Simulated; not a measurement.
# HfN: geometry relaxation (part 1 of 2)

The run: geometry relaxation of HfN (slab, 8 atoms in the cell). Method and program: DFT PBEsol, scalar-relativistic, plane waves, PAW, no spin polarisation.

The structure derives from an entry of the Crystallography Open Database. The input holds or restrains some coordinates. It belongs to a series of runs on one base structure; here: clean slab, lower half held. Figures and captions count atoms from 1; the log counts them from 0 in places.

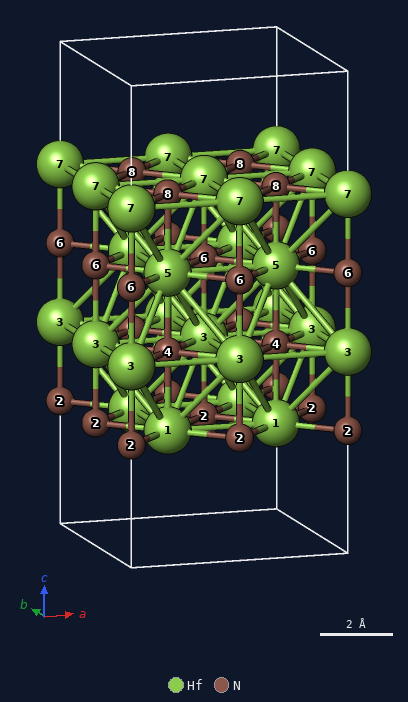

The structure as given in the input (ball-and-stick view of the 2 × 2 repeat of the cell, with the vacuum cut short, seen slightly off an axis; atoms are numbered from 1 in the order of the input). An atom can appear more than once, as a periodic image.

Input file:
```yaml
crystal:
  lattice:
    - [3.1830776025, 0.0, 0.0]
    - [0.0, 3.1830776025, 0.0]
    - [0.0, 0.0, 23.7523272733]
  atoms:
    - { symbol: Hf, position: [0.5, 0.5, 0.35785967] }
    - { symbol: "N", position: [0.0, 0.0, 0.35785967] }
    - { symbol: Hf, position: [0.0, 0.0, 0.45261989] }
    - { symbol: "N", position: [0.5, 0.5, 0.45261989] }
    - { symbol: Hf, position: [0.5, 0.5, 0.54738011] }
    - { symbol: "N", position: [0.0, 0.0, 0.54738011] }
    - { symbol: Hf, position: [0.0, 0.0, 0.64214033] }
    - { symbol: "N", position: [0.5, 0.5, 0.64214033] }
basis:
  ecutwfc: 420
kpoints:
  mp_grid: { grid: [9, 9, 1] }
hamiltonian:
  xc: pbesol
scf:
  occupations: { method: gaussian, width: 0.1 }
output:
  forces: true
  eigenvalues: true
  write_density: true
  write_potential: true
  elf: true
  volumetric_format: npy
relax:
  adjacent_minimum: "off"
  f_tol: 0.03
  max_steps: 70
  constraints: [{ sites: [0, 1, 2, 3] }]
efield:
  axis: 3
  dipole_correction: true
  ramp_width: 0.04
```

Run on 2 threads of Arm Neoverse V1, 24 GiB of memory available, shared host.

Launch command:
```bash
dft run input.yaml --threads 2 --pin off --max-ram 5120MiB --backend cpu --events-out ev --progress --plain --runs-dir out
```

The program's output:
```
Engine: dft, aarch64-unknown-linux-gnu
Pseudopotentials: kind: paw
Pseudopotential: Hf, paw, valence charge 26, recommended cutoff 420 eV (normal), Hf.paw
Pseudopotential: N, paw, valence charge 5, recommended cutoff 420 eV (normal), N.paw
Functional definition: PBEsol
  exchange = pbesol_x
  correlation = pbesol_c
Crystal: 8 atoms, lattice volume = 240.658 Å³
Basis set: ecut = 420 eV, 4735 PW (Γ), exchange–correlation on 48×48×320 points (8 copies of the dense FFT grid, shifted against one another)
Bands: 75, of which v1, the nominal top of the filled ones, is band 62 counted from 1 (61 counted from 0)
Symmetry: 8 space group operations
k-points: 15 of 81
Non-local potential: Hf, projectors of the file, l = 0: 3, l = 1: 2, l = 2: 2, l = 3: 3
Non-local potential: N, projectors of the file, l = 0: 2, l = 1: 2, l = 2: 1
PAW form: soft (Blöchl's): semilocal exchange-correlation on the pseudo side does not see the compensation charge
PAW frozen core: Hf, regenerated for the run's functional, and the local potential with it (the file was generated under x = pbe(κ = 0.804, μ = 0.2195149727645171), c = pbe(β = 0.06672455060314922))
PAW frozen core: N, regenerated for the run's functional, and the local potential with it (the file was generated under x = pbe(κ = 0.804, μ = 0.2195149727645171), c = pbe(β = 0.06672455060314922))
PAW one-centre angular grid: Hf, 590 points (default); XC on 64 Gauss nodes
PAW one-centre angular grid: N, 110 points (default); XC on 64 Gauss nodes
Initial density: superposition of atomic densities (neutral atoms: chi_scale 0, normalization atom), corrected by the library's trained network
Initial wavefunctions: pseudopotential atomic-orbital guess
Functional: x = pbesol(κ = 0.804, μ = 0.12345679012345678), c = pbesol(β = 0.046)
SCF iter   1: F=—  HF=-63918.568833 eV  |F-HF|=—  |Δ(HF+E_count)|=         —  Δρ=6.64e-3  dr2=2.27e-1  ethr=1.77e-3  p=-0.000 e·Å  D=-3.53e-14 V/Å  ΔV_dip=0.00 eV  dr2_dipole=4.76e-6  V_vac-E_F(+/−)=2.98/2.98 eV  ⟨swp⟩=6.2  Hψ=4373  notcnv=0  defer=6
efield: sawtooth ramp at fractional position 0.9800 (placed from the atoms, in the widest stretch of the axis that holds none; the zero of the levels goes with the place), width 0.0400; the density the first Hamiltonian is built on has a dipole p = -0.000 e·Å; the dipole correction subtracts the counter field D = -3.53e-14 V/Å, which shifts the + side's vacuum level by +0.00 eV against the − side's; the planar-averaged density in the ramp window peaks in size at 2.9e-5 e/Å³
preconditioner: auto → LDOS  [metal: Δε(μ)=0.053 eV  Ē_g=17.497 eV  σ=0.100 eV  W_gap=0.28  n_scr=62 (ndim 8)  ℏωp=25.8 eV  f_vac=0.574  D(μ)=3.02/eV (n_scr^D=10)  β→1.0]
SCF iter   2: F=—  HF=-63918.569031 eV  |F-HF|=—  |Δ(HF+E_count)|=   1.98e-4  Δρ=6.17e-3  dr2=1.24e-1  ethr=1.83e-4  p=0.000 e·Å  D=7.16e-6 V/Å  ΔV_dip=-0.00 eV  dr2_dipole=6.48e-6  V_vac-E_F(+/−)=2.96/2.96 eV  ⟨swp⟩=2.3  Hψ=2232  notcnv=0  defer=97
SCF iter   3: F=—  HF=-63918.543833 eV  |F-HF|=—  |Δ(HF+E_count)|=   2.52e-2  Δρ=1.07e-3  dr2=4.26e-3  ethr=1.00e-4  p=-0.000 e·Å  D=-8.57e-6 V/Å  ΔV_dip=0.00 eV  dr2_dipole=1.08e-6  V_vac-E_F(+/−)=2.93/2.93 eV  ⟨swp⟩=2.0  Hψ=1905  notcnv=0  defer=97
SCF iter   4: F=—  HF=-63918.543086 eV  |F-HF|=—  |Δ(HF+E_count)|=   7.47e-4  Δρ=2.25e-4  dr2=3.64e-4  ethr=3.44e-6  p=-0.000 e·Å  D=-1.46e-5 V/Å  ΔV_dip=0.00 eV  dr2_dipole=1.13e-8  V_vac-E_F(+/−)=2.90/2.90 eV  ⟨swp⟩=3.0  Hψ=2402  notcnv=0  defer=97
SCF iter   5: F=—  HF=-63918.543150 eV  |F-HF|=—  |Δ(HF+E_count)|=   6.43e-5  Δρ=1.06e-4  dr2=9.75e-5  ethr=2.93e-7  p=-0.000 e·Å  D=-9.28e-6 V/Å  ΔV_dip=0.00 eV  dr2_dipole=3.13e-8  V_vac-E_F(+/−)=2.87/2.87 eV  ⟨swp⟩=2.3  Hψ=1803  notcnv=0  defer=97
SCF iter   6: F=-63918.543143 eV  HF=-63918.543161 eV  |F-HF|=1.78e-5  |Δ(HF+E_count)|=   1.07e-5  Δρ=5.53e-5  dr2=2.13e-5  ethr=1.81e-8  p=-0.000 e·Å  D=-3.86e-6 V/Å  ΔV_dip=0.00 eV  dr2_dipole=1.13e-10  V_vac-E_F(+/−)=2.86/2.86 eV  ⟨swp⟩=21.5  Hψ=14562  notcnv=0
SCF 1 converged in 6 iterations: F = -63918.543143 eV  dr2 = 2.13e-5
  Residual-converged pass: ⟨swp⟩=1.0  Hψ=1185  notcnv=0  max |occ|·‖R‖ = 7.1e-9 eV (tolerance 1.0e-8 eV)  dr2=2.13e-5  dr2_onsite=1.49e-5  max |Δocc| = 1.9e-11
  greatest PAW one-centre occupation: 0.998 electrons in one spin orbital (limit 2), on the Hf atom at site 6 (counted from 0), in its partial waves of l = 3
relax step   1: F+E_penalty+E_count = -63918.54314301 eV  Δ(F+E_penalty+E_count) = +0.000e0 eV  max|allowed force component| = 1.537e0 eV/Å  Δτ_max = 0.0000 Å  (6 SCF iters, dr2 threshold 2.25e-5 eV, accepted)
Initial density: handed on by an earlier stage of this run
Initial wavefunctions: those handed on with the density
iter 1 solved again at ethr=2.35e-4 eV; its pass at ethr=3.10e-3 eV (dr2=2.91e-1 eV) is discarded
SCF iter   1: F=—  HF=-63918.669755 eV  |F-HF|=—  |Δ(HF+E_count)|=         —  Δρ=5.55e-3  dr2=3.58e-1  ethr=2.35e-4  p=-0.000 e·Å  D=-3.87e-6 V/Å  ΔV_dip=0.00 eV  dr2_dipole=8.72e-2  V_vac-E_F(+/−)=2.93/2.93 eV  ⟨swp⟩=1.9  Hψ=3900  notcnv=0  defer=93
efield: sawtooth ramp at fractional position 0.9800 (handed on by an earlier solve), width 0.0400; the density the first Hamiltonian is built on has a dipole p = -0.000 e·Å; the dipole correction subtracts the counter field D = -3.87e-6 V/Å, which shifts the + side's vacuum level by +0.00 eV against the − side's; the planar-averaged density in the ramp window peaks in size at 1.9e-6 e/Å³
eigensolver tolerance schedule calibrated: the retry pair's looser diagonalisation under-reported the residual by θ = 0.19 (0.17/decade); ethr = c·dr2/N_el runs at the constant in force after the calibration composes with the one it found (an armed cap, an earlier calibration), c = 3.6e-2
preconditioner: auto → LDOS  [metal: Δε(μ)=0.056 eV  Ē_g=17.586 eV  σ=0.100 eV  W_gap=0.29  n_scr=62 (ndim 8)  ℏωp=25.8 eV  f_vac=0.580  D(μ)=3.55/eV (n_scr^D=12)  β→1.0]
SCF iter   2: F=—  HF=-63918.649330 eV  |F-HF|=—  |Δ(HF+E_count)|=   2.04e-2  Δρ=2.75e-3  dr2=1.92e-2  ethr=1.03e-4  p=0.018 e·Å  D=1.39e-2 V/Å  ΔV_dip=-0.33 eV  dr2_dipole=4.98e-4  V_vac-E_F(+/−)=2.60/2.93 eV  ⟨swp⟩=2.3  Hψ=1905  notcnv=0  defer=93
SCF iter   3: F=—  HF=-63918.646717 eV  |F-HF|=—  |Δ(HF+E_count)|=   2.61e-3  Δρ=1.36e-3  dr2=6.95e-3  ethr=5.56e-6  p=0.023 e·Å  D=1.72e-2 V/Å  ΔV_dip=-0.41 eV  dr2_dipole=1.02e-6  V_vac-E_F(+/−)=2.53/2.94 eV  ⟨swp⟩=3.0  Hψ=2899  notcnv=0  defer=91
SCF iter   4: F=—  HF=-63918.645100 eV  |F-HF|=—  |Δ(HF+E_count)|=   1.62e-3  Δρ=3.07e-4  dr2=4.52e-4  ethr=2.01e-6  p=0.026 e·Å  D=1.94e-2 V/Å  ΔV_dip=-0.46 eV  dr2_dipole=6.41e-5  V_vac-E_F(+/−)=2.49/2.95 eV  ⟨swp⟩=2.0  Hψ=1960  notcnv=0  defer=91
SCF iter   5: F=—  HF=-63918.645059 eV  |F-HF|=—  |Δ(HF+E_count)|=   4.10e-5  Δρ=1.07e-4  dr2=7.18e-5  ethr=2.89e-8  p=0.028 e·Å  D=2.12e-2 V/Å  ΔV_dip=-0.50 eV  dr2_dipole=3.04e-5  V_vac-E_F(+/−)=2.45/2.96 eV  ⟨swp⟩=22.1  Hψ=14947  notcnv=0
SCF iter   6: F=-63918.644998 eV  HF=-63918.645040 eV  |F-HF|=4.19e-5  |Δ(HF+E_count)|=   1.90e-5  Δρ=3.58e-5  dr2=2.40e-5  ethr=2.07e-8  p=0.030 e·Å  D=2.26e-2 V/Å  ΔV_dip=-0.54 eV  dr2_dipole=2.51e-5  V_vac-E_F(+/−)=2.43/2.96 eV  ⟨swp⟩=19.5  Hψ=15012  notcnv=0
SCF 2 converged in 6 iterations: F = -63918.644998 eV  dr2 = 2.40e-5
  greatest PAW one-centre occupation: 0.998 electrons in one spin orbital (limit 2), on the Hf atom at site 0 (counted from 0), in its partial waves of l = 3
relax step   2: F+E_penalty+E_count = -63918.64499836 eV  Δ(F+E_penalty+E_count) = -1.019e-1 eV  max|allowed force component| = 6.077e-1 eV/Å  Δτ_max = 0.1268 Å  (6 SCF iters, dr2 threshold 1.00e-4 eV, accepted)
SCF iter   1: F=—  HF=-63918.667194 eV  |F-HF|=—  |Δ(HF+E_count)|=         —  Δρ=2.05e-3  dr2=8.72e-2  ethr=3.00e-4  p=0.030 e·Å  D=2.26e-2 V/Å  ΔV_dip=-0.54 eV  dr2_dipole=3.58e-2  V_vac-E_F(+/−)=2.41/2.94 eV  ⟨swp⟩=2.9  Hψ=2204  notcnv=0  defer=97
efield: sawtooth ramp at fractional position 0.9800 (handed on by an earlier solve), width 0.0400; the density the first Hamiltonian is built on has a dipole p = 0.030 e·Å; the dipole correction subtracts the counter field D = 2.26e-2 V/Å, which shifts the + side's vacuum level by -0.54 eV against the − side's; the planar-averaged density in the ramp window peaks in size at 1.7e-6 e/Å³
preconditioner: auto → LDOS  [metal: Δε(μ)=0.054 eV  Ē_g=17.542 eV  σ=0.100 eV  W_gap=0.29  n_scr=62 (ndim 8)  ℏωp=25.8 eV  f_vac=0.576  D(μ)=3.13/eV (n_scr^D=10)  β→1.0]
SCF iter   2: F=—  HF=-63918.663790 eV  |F-HF|=—  |Δ(HF+E_count)|=   3.40e-3  Δρ=8.56e-4  dr2=3.36e-3  ethr=7.03e-5  p=0.031 e·Å  D=2.35e-2 V/Å  ΔV_dip=-0.56 eV  dr2_dipole=2.83e-5  V_vac-E_F(+/−)=2.42/2.98 eV  ⟨swp⟩=1.9  Hψ=1438  notcnv=0  defer=92
SCF iter   3: F=—  HF=-63918.663432 eV  |F-HF|=—  |Δ(HF+E_count)|=   3.58e-4  Δρ=4.97e-4  dr2=1.14e-3  ethr=2.71e-6  p=0.032 e·Å  D=2.38e-2 V/Å  ΔV_dip=-0.57 eV  dr2_dipole=7.17e-5  V_vac-E_F(+/−)=2.42/2.98 eV  ⟨swp⟩=3.0  Hψ=2633  notcnv=0  defer=92
SCF iter   4: F=—  HF=-63918.663149 eV  |F-HF|=—  |Δ(HF+E_count)|=   2.83e-4  Δρ=1.03e-4  dr2=6.82e-5  ethr=9.19e-7  p=0.032 e·Å  D=2.38e-2 V/Å  ΔV_dip=-0.57 eV  dr2_dipole=1.38e-5  V_vac-E_F(+/−)=2.42/2.99 eV  ⟨swp⟩=2.0  Hψ=1896  notcnv=0  defer=92
SCF iter   5: F=-63918.663130 eV  HF=-63918.663144 eV  |F-HF|=1.32e-5  |Δ(HF+E_count)|=   5.94e-6  Δρ=2.72e-5  dr2=7.51e-6  ethr=1.86e-8  p=0.032 e·Å  D=2.38e-2 V/Å  ΔV_dip=-0.57 eV  dr2_dipole=4.99e-6  V_vac-E_F(+/−)=2.42/2.99 eV  ⟨swp⟩=22.3  Hψ=14866  notcnv=0
SCF 3 converged in 5 iterations: F = -63918.663130 eV  dr2 = 7.51e-6
relax step   3: F+E_penalty+E_count = -63918.66313036 eV  Δ(F+E_penalty+E_count) = -1.813e-2 eV  max|allowed force component| = 1.203e-1 eV/Å  Δτ_max = 0.0379 Å  (5 SCF iters, dr2 threshold 2.31e-5 eV, accepted)
SCF iter   1: F=—  HF=-63918.664048 eV  |F-HF|=—  |Δ(HF+E_count)|=         —  Δρ=3.81e-4  dr2=6.15e-4  ethr=2.65e-5  p=0.032 e·Å  D=2.38e-2 V/Å  ΔV_dip=-0.57 eV  dr2_dipole=1.49e-4  V_vac-E_F(+/−)=2.42/2.99 eV  ⟨swp⟩=2.0  Hψ=1585  notcnv=0  defer=3
efield: sawtooth ramp at fractional position 0.9800 (handed on by an earlier solve), width 0.0400; the density the first Hamiltonian is built on has a dipole p = 0.032 e·Å; the dipole correction subtracts the counter field D = 2.38e-2 V/Å, which shifts the + side's vacuum level by -0.57 eV against the − side's; the planar-averaged density in the ramp window peaks in size at 1.8e-6 e/Å³
preconditioner: auto → LDOS  [metal: Δε(μ)=0.076 eV  Ē_g=17.549 eV  σ=0.100 eV  W_gap=0.38  n_scr=62 (ndim 8)  ℏωp=25.8 eV  f_vac=0.576  D(μ)=3.29/eV (n_scr^D=10)  β→1.0]
SCF iter   2: F=—  HF=-63918.663912 eV  |F-HF|=—  |Δ(HF+E_count)|=   1.36e-4  Δρ=2.35e-4  dr2=1.31e-4  ethr=4.96e-7  p=0.031 e·Å  D=2.37e-2 V/Å  ΔV_dip=-0.56 eV  dr2_dipole=5.08e-8  V_vac-E_F(+/−)=2.43/2.99 eV  ⟨swp⟩=2.2  Hψ=2005  notcnv=0  defer=4
SCF iter   3: F=—  HF=-63918.663878 eV  |F-HF|=—  |Δ(HF+E_count)|=   3.46e-5  Δρ=5.34e-5  dr2=7.01e-6  ethr=1.06e-7  p=0.032 e·Å  D=2.38e-2 V/Å  ΔV_dip=-0.57 eV  dr2_dipole=3.35e-8  V_vac-E_F(+/−)=2.43/2.99 eV  ⟨swp⟩=2.8  Hψ=1848  notcnv=0  defer=4
SCF iter   4: F=-63918.663874 eV  HF=-63918.663876 eV  |F-HF|=1.10e-6  |Δ(HF+E_count)|=   2.11e-6  Δρ=1.27e-5  dr2=6.66e-7  ethr=7.29e-10  p=0.032 e·Å  D=2.39e-2 V/Å  ΔV_dip=-0.57 eV  dr2_dipole=5.26e-8  V_vac-E_F(+/−)=2.43/2.99 eV  ⟨swp⟩=20.1  Hψ=14083  notcnv=0
SCF 4 converged in 4 iterations: F = -63918.663874 eV  dr2 = 6.66e-7
relax step   4: F+E_penalty+E_count = -63918.66387447 eV  Δ(F+E_penalty+E_count) = -7.441e-4 eV  max|allowed force component| = 1.096e-2 eV/Å  Δτ_max = 0.0065 Å  (4 SCF iters, dr2 threshold 9.04e-7 eV, accepted)
iter 1 solved again at ethr=4.95e-10 eV; its pass at ethr=3.10e-3 eV (dr2=6.14e-7 eV) is discarded
SCF iter   1: F=—  HF=-63918.663956 eV  |F-HF|=—  |Δ(HF+E_count)|=         —  Δρ=1.27e-5  dr2=6.16e-7  ethr=4.95e-10  p=0.032 e·Å  D=2.39e-2 V/Å  ΔV_dip=-0.57 eV  dr2_dipole=3.64e-8  V_vac-E_F(+/−)=2.43/2.99 eV  ⟨swp⟩=1.0  Hψ=2730  notcnv=0
efield: sawtooth ramp at fractional position 0.9800 (handed on by an earlier solve), width 0.0400; the density the first Hamiltonian is built on has a dipole p = 0.032 e·Å; the dipole correction subtracts the counter field D = 2.39e-2 V/Å, which shifts the + side's vacuum level by -0.57 eV against the − side's; the planar-averaged density in the ramp window peaks in size at 1.6e-6 e/Å³
preconditioner: auto → LDOS  [metal: Δε(μ)=0.076 eV  Ē_g=17.551 eV  σ=0.100 eV  W_gap=0.38  n_scr=62 (ndim 8)  ℏωp=25.8 eV  f_vac=0.576  D(μ)=3.29/eV (n_scr^D=10)  β→1.0]
SCF iter   2: F=—  HF=-63918.663876 eV  |F-HF|=—  |Δ(HF+E_count)|=   8.02e-5  Δρ=1.62e-5  dr2=6.63e-7  ethr=4.95e-10  p=0.032 e·Å  D=2.39e-2 V/Å  ΔV_dip=-0.57 eV  dr2_dipole=3.11e-8  V_vac-E_F(+/−)=2.42/2.99 eV  ⟨swp⟩=3.0  Hψ=2301  notcnv=0
SCF iter   3: F=-63918.663875 eV  HF=-63918.663875 eV  |F-HF|=3.22e-8  |Δ(HF+E_count)|=   7.75e-7  Δρ=3.12e-6  dr2=3.93e-8  ethr=8.06e-11  p=0.032 e·Å  D=2.39e-2 V/Å  ΔV_dip=-0.57 eV  dr2_dipole=9.63e-10  V_vac-E_F(+/−)=2.42/2.99 eV  ⟨swp⟩=12.7  Hψ=11328  notcnv=0
SCF 5 converged in 3 iterations: F = -63918.663875 eV  dr2 = 3.93e-8
relax step   5: F+E_penalty+E_count = -63918.66387534 eV  Δ(F+E_penalty+E_count) = -8.647e-7 eV  max|allowed force component| = 1.066e-2 eV/Å  Δτ_max = 0.0000 Å  (3 SCF iters, accepted)
```

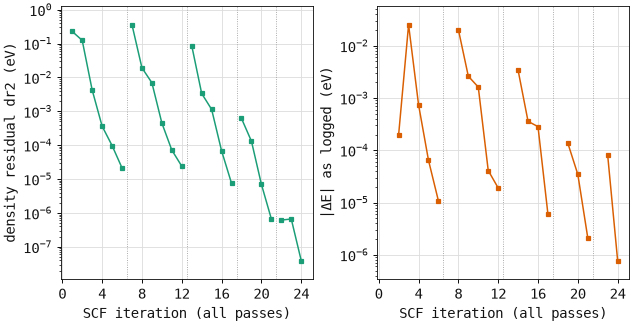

Convergence of the self-consistent field: density residual dr2 and size of the energy change against the SCF iteration. The dotted lines part the SCF passes of the relaxation: geometry steps, rejected trials and re-solves on a re-selected basis. The 5 passes take 3 to 6 iterations each, 24 in all.

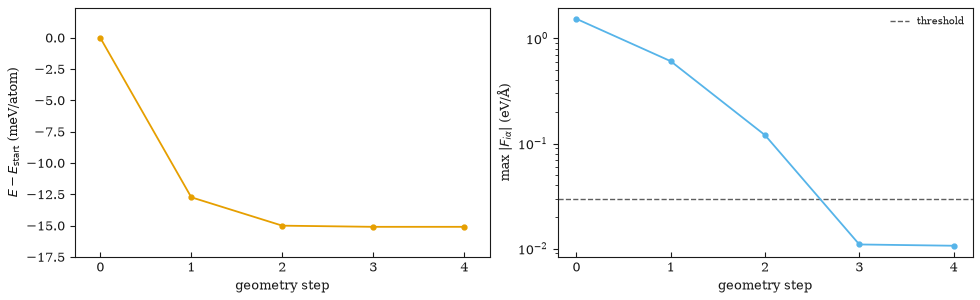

Progress of the restrained relaxation, step by step (the first geometry is step 0 here and step 1 in the log).

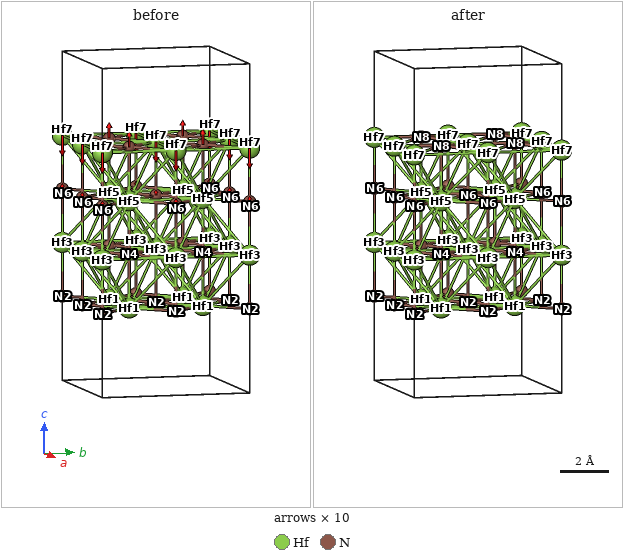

Before (left) and after (right) the restrained relaxation, at one scale (ball-and-stick view of the 2 × 2 repeat of the cell, with the vacuum cut short, seen slightly off an axis). The red arrows give the displacements, magnified 10 times. The largest move is that of Hf7, 0.090 Å. Largest moves by element: Hf 0.090 Å, N 0.070 Å. The cell stays as it was. Among the contacts that change: N6–Hf7 2.251 → 2.136 Å, Hf5–N8 2.251 → 2.325 Å, Hf5–Hf7 3.183 → 3.123 Å, Hf3–N6 2.251 → 2.275 Å. Among the angles that change: Hf7–N8–Hf7 180.0° → 171.9°, Hf5–N8–Hf7 90.0° → 85.9°. After 4 geometry steps the energy has fallen by 15.1 meV per atom. The largest force component left free by the constraints goes from 1.5 to 0.011 eV/Å. (Atoms are counted from 1 in the order of the input.)
